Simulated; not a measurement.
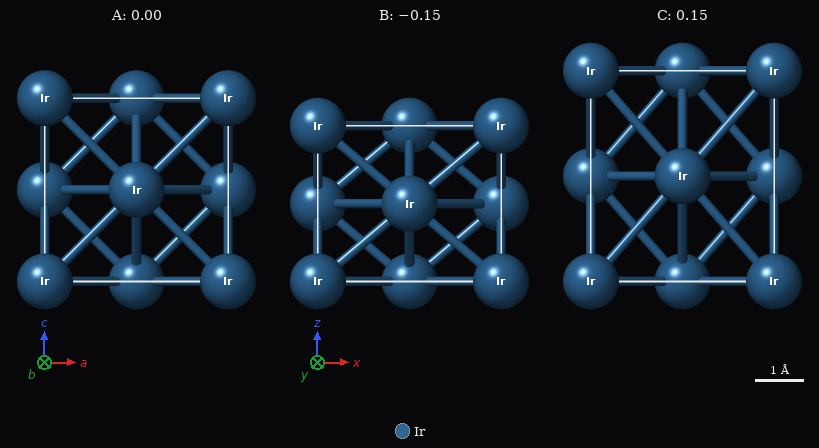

A scan of a crystal of Ir (Fm-3m): the cell is strained along z alone, with the atoms kept at their fractional coordinates. x, y and z are the Cartesian axes of the input. A ball-and-stick model of the conventional cell (4 times the calculation's cell), seen along the b axis. Lengths and directions refer to the drawn axes.

Level of theory: DFT PBEsol, scalar-relativistic, plane waves, PAW. Set-up: plane-wave cutoff 420 eV; k-point mesh 22 × 22 × 22; occupations gaussian; smearing width 0.15 eV; no spin polarisation. Energies (free energies at the smearing named) are counted from the cell as listed in its source, which wasn't relaxed.

Q: Order these geometries by energy, lowest first.

A: Lowest first: A (the strain 0.00, 0 meV/atom), C (the strain 0.15, 473 meV/atom), B (the strain −0.15, 811 meV/atom). Over the whole scan: of the computed points the lowest is at the strain 0.00, 0 meV/atom. The unrelaxed reference is under a pressure of −2.6 GPa, which tilts the curve. The distortion takes the space group from Fm-3m to I4/mmm. At the strain −0.15 the cell of the drawing goes c 3.839 → 3.263 Å.

Timing: 6 of the runs behind this (PBEsol single point) took 3.3 to 7.8 s of wall time each (median 7 s), on one thread of Arm Neoverse V2 (where recorded). Some hosts were shared with other jobs. The program was a development build.
